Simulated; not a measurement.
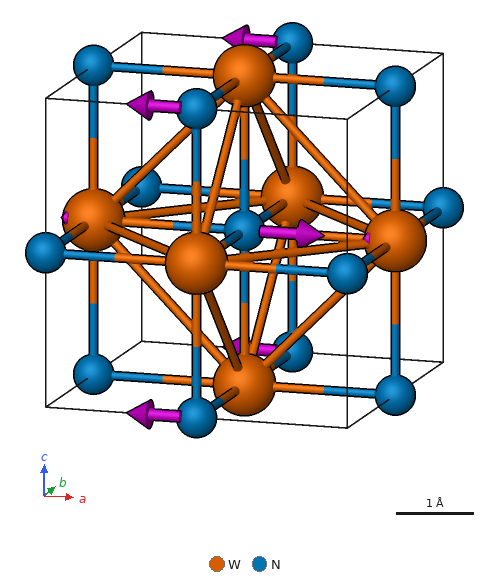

Lattice vibrations of crystalline W₃N₄, at the zone centre. The optical levels lie at 314i (×3), 97i (×3), 343 (×3), 429 (×3), 456 (×3), 480 (×3) cm⁻¹. One mode is drawn. The purple arrows are the displacements of the atoms (eigenvector over the root of the mass), of arbitrary overall length and sign. Style: ball-and-stick. Shown: the cell of the calculation, slightly off an axis.

All numbers below come from an electronic-structure code, DFT LDA, scalar-relativistic, plane waves, PAW. (plane-wave cutoff 420 eV; k-point mesh 8 × 8 × 8; occupations fermi dirac; smearing width 0.15 eV; no spin polarisation)

The frequencies depend somewhat on the k-mesh and the smearing.

Question: To which level does it belong?

Answer: The level at 429 cm⁻¹. This is the T₁u mode (triply degenerate; one member of the set is drawn), optical level 4 of 6, counted from below (2 lower levels are imaginary, so the structure is unstable), infrared-active by symmetry. All motion is along a; it stretches the shortest N–W bonds (2.08 Å); the kinetic energy is shared as N 84 %, W 16 %. The crystal is a metal, so free carriers screen the infrared response.

Run time: a run of the LDA phonon calculation behind this took 2 min on 2 threads of Arm Neoverse V1, with a peak memory of 1.3 GiB. The command was `dft run input.yaml --threads 2 --pin off --max-ram 7168MiB --backend cpu --events-out ev --progress --plain --runs-dir out`. The host was shared with other jobs. The program was a development build.
